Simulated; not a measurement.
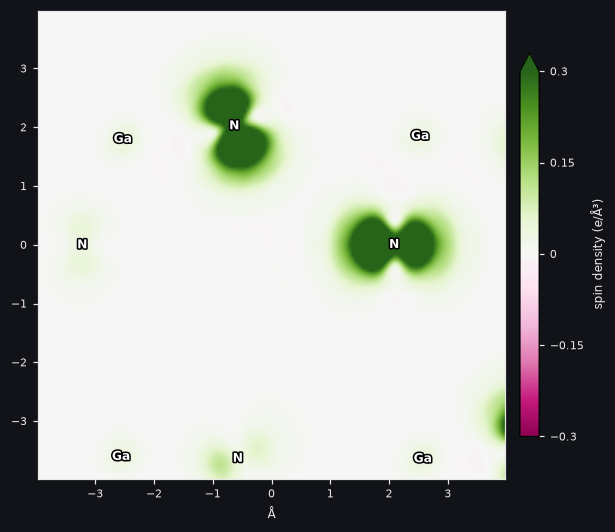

An aluminium vacancy in AlGaN2 (48-site supercell, relaxed). Spin density (up less down): a map on a plane through the defect site (centre) and two of its neighbours; periodic copies of the defect may show near the edges.

Host space group P3m1; k mesh 2×2×2, Gaussian smearing of 0.05 eV; spin-polarised. The host cell comes from a database of computed structures, not from a measurement. Periodic copies of the defect are only 7.5 Å apart, so its states may overlap. The defect started at one place with small seeded moments; other sites and spin states weren't tried.

These are results of DFT PBE, scalar-relativistic, plane waves, PAW, not measurements.

In a PAW calculation such maps are meaningful between the atoms, not at the nuclei.

> What does the spin density show?

The supercell carries 3.0 μB. The unpaired spin is localised: about 75 % of it stands above the even share that like atoms far from the site hold, and about 80 % lies on the four atoms within 2.2 Å of the site, out of 47. The largest shares are on four N atoms 2.1 Å from the site (80 % together). Shares are sums over atomic cells sized by the Bader volumes. Semilocal functionals tend to spread such a state over equivalent atoms; it may sit on fewer of them in truth.

Cost: 3 timed runs behind this (inputs of 47 to 48 atoms) took 7.5 s to 3 min of wall time each, on 4 threads of Intel Xeon Platinum 8488C (Sapphire Rapids). Launch command: `dft run input.yaml --threads 4 --pin off --max-ram 10240MiB --backend cpu --events-out ev --progress --plain --runs-dir out`. The machines were shared, and the program was a development build.
